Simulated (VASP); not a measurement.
## Energy of MgS along an even scaling of the cell

System: MgS (4 atoms in the cell).
Method: Kohn-Sham DFT of a periodic cell, PBE, VASP PAW PBE potentials, recommended, no spin polarisation (VASP 6.6.1).

The 7 runs differ only in the geometry, by an even scaling of the cell at fixed fractional positions. The structure derives from a Materials Project entry.

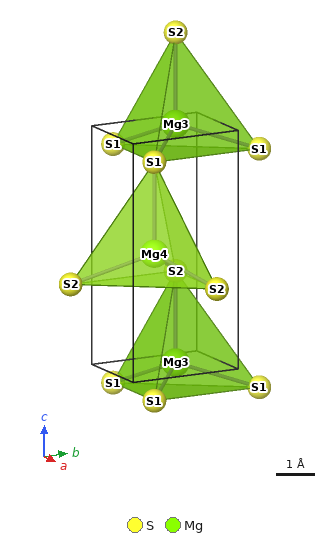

Figure 1. The structure of run 4 (polyhedral view of the cell of the calculation, seen slightly off an axis; polyhedra are completed across the faces of the cell; atoms are numbered from 1 in the order of the input).

**INCAR of run 4**
```
SYSTEM = MgS
PREC = Accurate ; ENCUT = 520
EDIFF = 1E-7 ; ISMEAR = -1
SIGMA = 0.05 ; LREAL = .FALSE.
LASPH = .TRUE. ; NELM = 60
ALGO = Normal ; ISIF = 2
LWAVE = .FALSE. ; LCHARG = .FALSE.
GGA = PE ; NBANDS = 16
```

**KPOINTS of run 4**
```
Automatic mesh
0
G
  8 8 4
  0 0 0
```

**POSCAR of run 4**
```
MgS
1.0
    4.0346224068      0.0000000000      0.0000000000
   -2.0173112034      3.4940854990      0.0000000000
    0.0000000000      0.0000000000      6.4322941800
S Mg
2 2
Direct
    0.6666666667      0.3333333333      0.8792441500
    0.3333333333      0.6666666667      0.3792441500
    0.3333333333      0.6666666667      0.9957548500
    0.6666666667      0.3333333333      0.4957548500
```

Command:
```bash
cat potpaw_PBE.64/S/POTCAR potpaw_PBE.64/Mg/POTCAR > POTCAR
mpirun -np 1 vasp_std > vasp.out
```

Run 5 has the same physical settings and fractional positions; its lattice vectors (Å) are:
```
   4.061343    0.000000    0.000000
  -2.030671    3.517226    0.000000
   0.000000    0.000000    6.474893
```

**Results, with one run withheld**

```csv
run,volume per atom (Å³),"free energy per atom, from the lowest run given (meV)",pressure (GPa),gap on the mesh (eV)
1,21.309,24.84,5.09,3.75
2,21.763,12.56,3.56,3.64
3,22.216,4.41,2.17,3.54
4,22.670,0.00,0.92,3.43
5,23.123,?,?,?
6,23.576,0.98,−1.24,3.24
7,24.030,5.75,−2.17,3.15
```

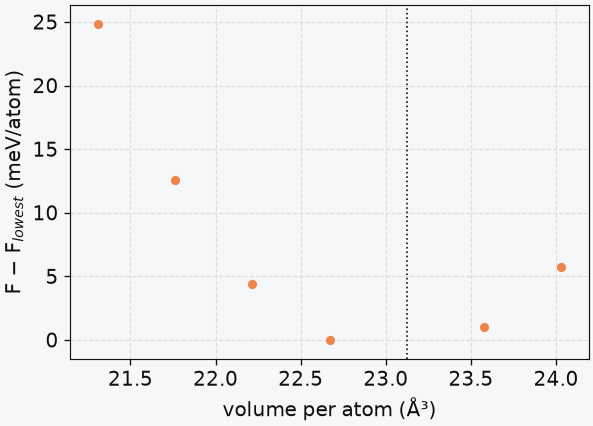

Figure 2. Free energy per atom of the runs given; the dotted line marks run 5.

What should run 5 give?

A cubic polynomial in V^(−2/3) (the Birch–Murnaghan form), fitted to the 6 runs given, misses them by at most 0.01 meV per atom. With x = V^(−2/3) − 0.12525 Å⁻², it reads F = 0.74995 + 2081.9 x + 5.9231e+05 x² + 2.6161e+05 x³ (meV per atom). At run 5 it gives −1.03 meV per atom, and the run itself gives −1.04. The slope of the fit gives a pressure −dF/dV of −0.19 GPa there, and the run prints −0.21 GPa. The fit has its minimum at 23.044 Å³ per atom, where V d²F/dV² gives 55.7 GPa. Cell shape and fractional positions are held, so this is the stiffness under even scaling; the relaxed bulk modulus wasn't computed. The gap on the mesh goes, without turning, from 3.75 eV in run 1 to 3.15 eV in run 7; run 5 has 3.34 eV. These are gaps of this functional on this mesh, which can miss the band edges; they aren't the measured gap.

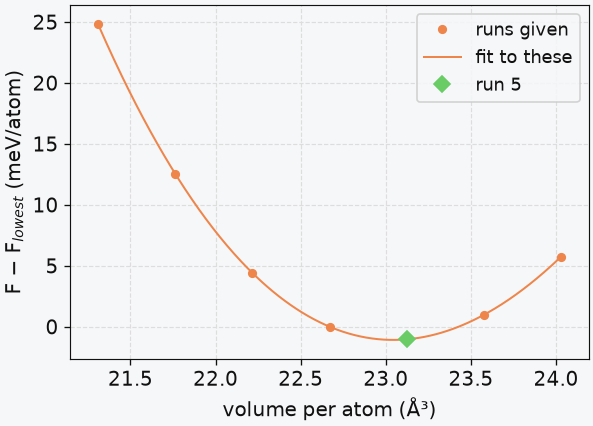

Figure 3. The fit and the withheld run.

**OSZICAR and lines of OUTCAR (run 5)**
```
N       E                     dE             d eps       ncg     rms          rms(c)
DAV:   1     0.616930254324E+02    0.61693E+02   -0.59373E+03   960   0.808E+02
DAV:   2    -0.119821305438E+02   -0.73675E+02   -0.67574E+02  1432   0.134E+02
DAV:   3    -0.179305570876E+02   -0.59484E+01   -0.59240E+01  1288   0.418E+01
DAV:   4    -0.180024653880E+02   -0.71908E-01   -0.71897E-01  1224   0.565E+00
DAV:   5    -0.180037964181E+02   -0.13310E-02   -0.13310E-02  1288   0.787E-01    0.567E+00
DAV:   6    -0.170277573996E+02    0.97604E+00   -0.15188E+00  1024   0.566E+00    0.436E+00
DAV:   7    -0.169629090757E+02    0.64848E-01   -0.37484E-01  1200   0.285E+00    0.327E+00
DAV:   8    -0.169817917717E+02   -0.18883E-01   -0.41095E-02  1040   0.139E+00    0.217E+00
DAV:   9    -0.169792674891E+02    0.25243E-02   -0.44709E-03  1080   0.463E-01    0.511E-01
DAV:  10    -0.169797348450E+02   -0.46736E-03   -0.18402E-03  1224   0.195E-01    0.101E-01
DAV:  11    -0.169798101322E+02   -0.75287E-04   -0.17504E-04  1080   0.727E-02    0.557E-02
DAV:  12    -0.169798197879E+02   -0.96557E-05   -0.22977E-05  1200   0.250E-02    0.282E-03
DAV:  13    -0.169798207740E+02   -0.98602E-06   -0.13504E-06  1160   0.594E-03    0.200E-03
DAV:  14    -0.169798206955E+02    0.78450E-07   -0.96098E-08  1160   0.169E-03
   1 F= -.16979821E+02 E0= -.16979821E+02  d E =-.292705E-10
[... from OUTCAR:]
  free energy    TOTEN  =       -16.97982070 eV
  energy without entropy =      -16.97982070  energy(sigma->0) =      -16.97982070
 E-fermi :   2.1108     XC(G=0):  -8.3072     alpha+bet : -8.1230
  free  energy   TOTEN  =       -16.9798206955 eV
  energy  without entropy=      -16.9798206955  energy(sigma->0) =      -16.97982070
```

Wall times with 4 atoms in the input: PBE single point, 55 s; PBE equation of state (6 runs), 46 to 75 s each. They ran on one MPI rank of Intel Xeon Platinum 8375C (Ice Lake). The times give a sense of scale, and aren't a controlled comparison. The hosts were shared with other jobs, which can slow a run.
